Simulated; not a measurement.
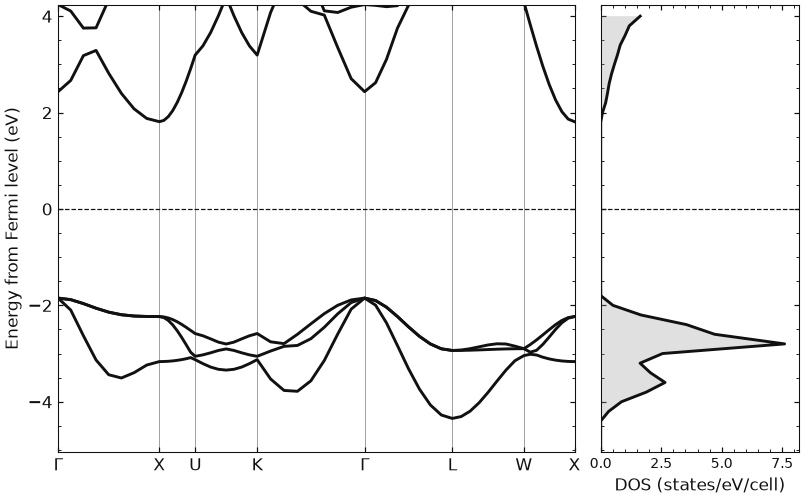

Band structure and density of states. Energies are counted from the Fermi level. The path runs straight from each named point to the next.

Q: Which of these calculations gave it?
A. Ir, space group Im-3m (No. 229), 1 atom in the cell; PBE
B. Pt, space group Fm-3m (No. 225), 1 atom in the cell; LDA+SOC
C. CaO, space group Fm-3m, 2 atoms in the cell; PBE

A: C. The material is gapped. The gap along this path is 3.66 eV and indirect, from the valence-band top at Γ to the conduction-band bottom at X; the smallest direct gap is 4.04 eV, at X. Three bands meet at the valence-band top at Γ: it is triply degenerate (spin aside). The direct gaps are 5.78 eV at K, 4.04 eV at X and 5.78 eV at U. A face-centred cubic lattice: the path Γ–X–U–K–Γ–L–W–X runs through the special points of its Brillouin zone.

DFT, PBE, PAW with the program's default frozen-core files, scalar-relativistic, no spin polarisation, 9×9×9 k mesh, 420 eV cutoff.

Cost: 3 timed runs behind this took 6.2 s to 3.3 min of wall time each, on one thread (processor not recorded). The program was a development build.
